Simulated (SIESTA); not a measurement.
**A series of single points on BaTiO3**

System: BaTiO3 (P4mm, 5 atoms in the cell).
Method: Kohn-Sham DFT of a periodic cell, PBE, PseudoDojo 0.4 standard, converted to PSML, no spin polarisation (SIESTA 5.4.2).

The 7 runs differ only in the geometry, by an even scaling of the cell at fixed fractional positions. The structure derives from an entry of the Crystallography Open Database.

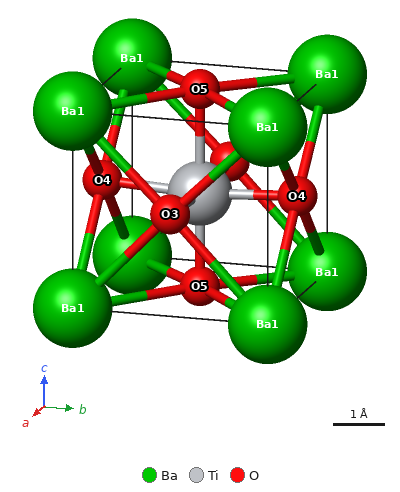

Figure 1. The structure of run 4 (ball-and-stick view of the cell of the calculation, seen slightly off an axis; atoms are numbered from 1 in the order of the input). An atom can appear more than once, as a periodic image.

### Input of run 4
```
SystemName                      BaTiO3
SystemLabel                     BaTiO3
NumberOfSpecies                 3
NumberOfAtoms                   5
%block ChemicalSpeciesLabel
  1  56 Ba
  2  22 Ti
  3   8 O
%endblock ChemicalSpeciesLabel

LatticeConstant                 1.0 Ang
%block LatticeVectors
     3.9998000000     0.0000000000     0.0000000000
     0.0000000000     3.9998000000     0.0000000000
     0.0000000000     0.0000000000     4.0180000000
%endblock LatticeVectors
AtomicCoordinatesFormat         Fractional
%block AtomicCoordinatesAndAtomicSpecies
     0.0000000000     0.0000000000     0.0000000000  1  Ba
     0.5000000000     0.5000000000     0.4900000000  2  Ti
     0.0000000000     0.5000000000     0.5170000000  3  O
     0.5000000000     0.0000000000     0.5170000000  3  O
     0.5000000000     0.5000000000     0.0190000000  3  O
%endblock AtomicCoordinatesAndAtomicSpecies

%block kgrid.MonkhorstPack
    7   0   0  0.0
    0   7   0  0.0
    0   0   7  0.0
%endblock kgrid.MonkhorstPack
XC.Functional                   GGA
XC.Authors                      PBE
PAO.BasisSize                   DZP
PAO.EnergyShift                 0.003 Ry
Mesh.Cutoff                     800 Ry
OccupationFunction              FD
ElectronicTemperature           0.05 eV
MaxSCFIterations                120
SCF.MustConverge                false
SCF.Mixer.Method                Pulay
SCF.Mixer.Weight                0.25
SCF.Mixer.History               8
SCF.DM.Tolerance                5.0e-05
SCF.H.Tolerance                 1.0e-03 eV
WriteForces                     true
Charge.Mulliken                 end
Charge.Hirshfeld                end
Charge.Voronoi                  end
SaveRho                         true
SaveElectrostaticPotential      true
%block PAO.Basis
  Ba 5
  n=5 0 2
    4.395 0.000
  n=6 0 2
    9.500 0.000
  n=5 1 2
    5.243 0.000
  n=6 1 1
    9.500
  n=5 2 1
    7.000
  Ti 5
  n=3 0 2
    3.144 0.000
  n=4 0 2
    8.756 0.000
  n=3 1 2
    3.568 0.000
  n=4 1 1
    8.756
  n=3 2 2
    6.267 0.000
%endblock PAO.Basis
```

Command:
```bash
siesta BaTiO3.fdf > BaTiO3.out 2>&1
```

Run 3 has the same physical settings and fractional positions; its lattice vectors (Å) are:
```
   3.972955    0.000000    0.000000
   0.000000    3.972955    0.000000
   0.000000    0.000000    3.991033
```

### Results, with one run withheld

| run | volume per atom (Å³) | free energy per atom, from the lowest run given (meV) | pressure (GPa) | gap on the mesh (eV) |
| --- | --- | --- | --- | --- |
| 1 | 12.085 | 55.97 | 17.48 | 1.93 |
| 2 | 12.342 | 31.83 | 12.71 | 1.89 |
| 3 | 12.599 | ? | ? | ? |
| 4 | 12.856 | 4.57 | 4.58 | 1.81 |
| 5 | 13.113 | 0.00 | 1.17 | 1.77 |
| 6 | 13.371 | 0.64 | −1.90 | 1.73 |
| 7 | 13.628 | 5.99 | −4.68 | 1.69 |

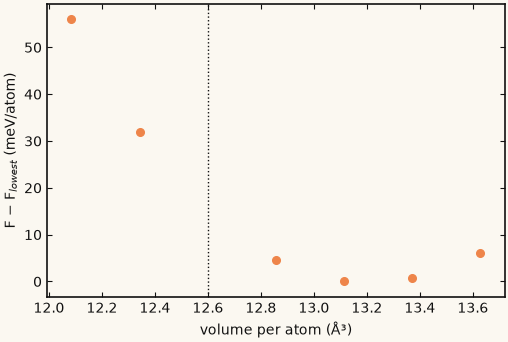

Figure 2. Free energy per atom of the runs given; the dotted line marks run 3.

Fit the runs given and predict run 3.

A cubic polynomial in V^(−2/3) (the Birch–Murnaghan form), fitted to the 6 runs given, misses them by at most 0.01 meV per atom. With x = V^(−2/3) − 0.18199 Å⁻², it reads F = 3.8925 + 2819.2 x + 4.7131e+05 x² + 7.8795e+05 x³ (meV per atom). At run 3 it gives 14.95 meV per atom, and the run itself gives 14.95. The slope of the fit gives a pressure −dF/dV of 8.43 GPa there, and the run prints 8.42 GPa. The fit has its minimum at 13.207 Å³ per atom, where V d²F/dV² gives 160 GPa. Cell shape and fractional positions are held, so this is the stiffness under even scaling; the relaxed bulk modulus wasn't computed. The gap on the mesh goes, without turning, from 1.93 eV in run 1 to 1.69 eV in run 7; run 3 has 1.85 eV. These are gaps of this functional on this mesh, which can miss the band edges; they aren't the measured gap.

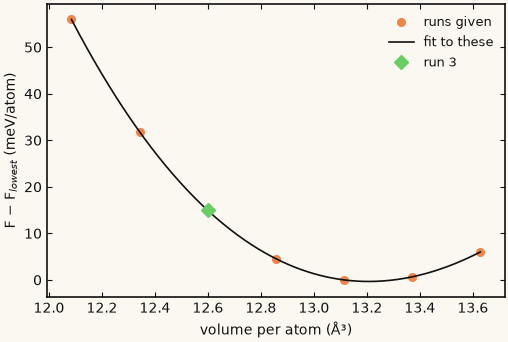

Figure 3. The fit and the withheld run.

### Some lines of the output (run 3)
```
[...]
outcell: Cell volume (Ang**3)        :     62.9959
stepf: Fermi-Dirac step function
siesta: Etot    =     -3722.995370
siesta: FreeEng =     -3722.995370
        iscf     Eharris(eV)        E_KS(eV)     FreeEng(eV)     dDmax    Ef(eV) dHmax(eV)
siesta: E_KS(eV) =            -3737.3885
siesta: E_KS - E_eggbox =     -3737.3885
siesta: Etot    =     -3737.388548
siesta: FreeEng =     -3737.388548
siesta:         Fermi =      -8.227297
siesta: Cell volume =         62.995940 Ang**3
    Orbital volume contribution        =           4.497394 eV
```

Notes: Points of doubt noted for this run: mulliken charges mean little with such far-reaching orbitals. With a small basis of atomic orbitals these values can differ much from converged plane-wave results.

Cost: 7 timed runs behind this (PBE single point; inputs of 5 atoms) needed 1.9 to 2 min of wall time each (median 2 min), on one thread of Arm Neoverse V2. The hosts were shared with other jobs, which can slow a run.
